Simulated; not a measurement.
System: a (111) slab cut from Be$_{5}$Au (F-43m), unrelaxed, ended by Au above and Be below, 18 atoms in the cell.

```xyz
18
Lattice="4.2937 0.0000 0.0000 -2.1468 3.7184 0.0000 0.0000 0.0000 24.2018" Properties=species:S:1:pos:R:3 pbc="T T T"
Be    2.1468    0.0025    7.5000
Be    3.2181    1.8580    7.5000
Be    1.0756    1.8580    7.5000
Be    0.0000    0.0000    8.8138
Be    2.1468    1.2395    9.2494
Au    0.0000    2.4790    9.6902
Be    2.1468    2.4814   11.0058
Be    1.0713    0.6185   11.0058
Be    3.2224    0.6185   11.0058
Be    0.0000    2.4790   12.3196
Be    0.0000    0.0000   12.7551
Au    2.1468    1.2395   13.1960
Be    0.0000    1.2420   14.5115
Be    1.0713    3.0974   14.5115
Be   -1.0713    3.0974   14.5115
Be    2.1468    1.2395   15.8253
Be    0.0000    2.4790   16.2609
Au    0.0000    0.0000   16.7018
```

Computed with an electronic-structure code: DFT PBEsol, scalar-relativistic, plane waves, PAW, no spin polarisation, 9×9×1 k mesh.

What does the potential across the slab give for the work function?

The work function is 5.14 eV at the right face and 5.39 eV at the left. The vacuum levels differ by 0.25 eV, so the slab carries a dipole along its normal. The outermost atoms are 9.2 Å apart, which leaves 15.0 Å of vacuum in a cell 24.2 Å high.

The atoms aren't at rest in this cell (largest force 1.6 eV/Å), so the relaxed material can differ. Spin-orbit coupling is left out, which matters for Au.

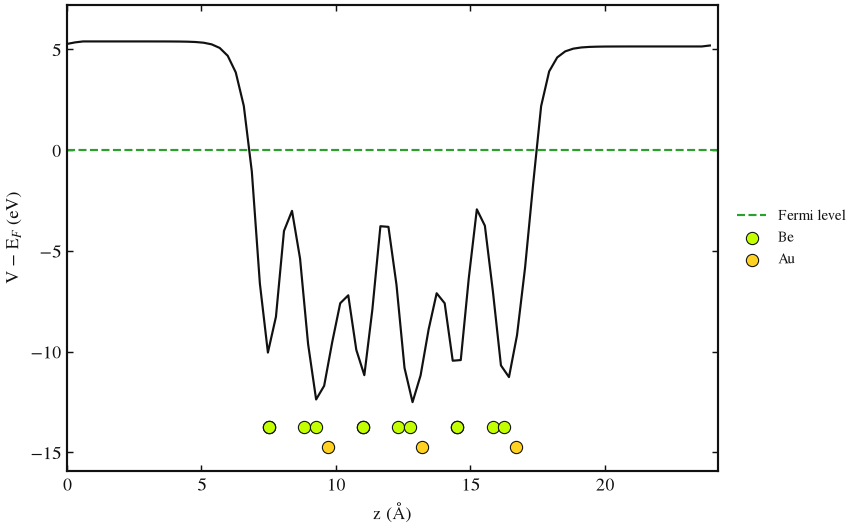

Plane-averaged electrostatic potential energy of an electron across the slab; circles at the bottom mark the heights of the atoms.

The PBEsol single point behind this (18 atoms in its input) needed 13 s on 4 threads of Arm Neoverse V1, with a peak memory of 0.91 GiB. Launch command: `dft run input.yaml --threads 4 --pin off --max-ram 10240MiB --backend cpu --events-out ev --progress --plain --runs-dir out`. The host was shared, so the time is rough. The program was a development build.
